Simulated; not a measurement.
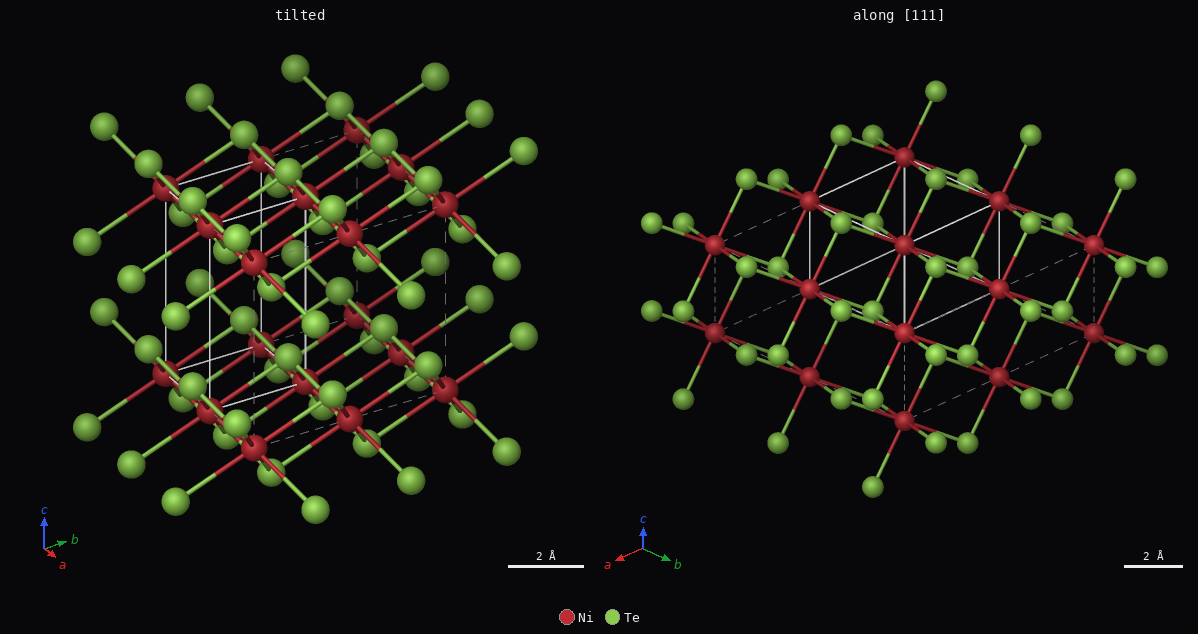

Crystal structure, ball-and-stick style, seen slightly off an axis and along [111]. The drawing covers 2×2×1 cells, and the solid lines enclose one conventional unit cell. Some neighbours outside the box are added.

Describe this structure.

The structure is one of NiTe$_{2}$. It belongs to space group P-3m1 (No. 164) and has a primitive hexagonal lattice. Its structure type: cadmium iodide (CdI₂, 1T) type. Cell content: 1 Ni, 2 Te, that is 1 formula unit. The neighbours of Ni are six Te in a distorted octahedral arrangement at about 2.6 Å. Te is coordinated by three Ni in a trigonal pyramidal arrangement at about 2.6 Å. The contacts within bonding distance build NiTe2 layers parallel to (001).

The starting point was a structure as deposited in the Crystallography Open Database. Earlier steps of the study may have refined or changed the cell and positions. It was run through an electronic-structure code as a DFT input.

Timing: a run of the PBEsol single point behind this (3 atoms in its input) took 2.4 min of wall time on one thread of Intel Xeon at 2.5 GHz (Skylake/Cascade Lake), with a peak memory of 0.72 GiB. The host was shared, so the time is rough. The program was a development build.
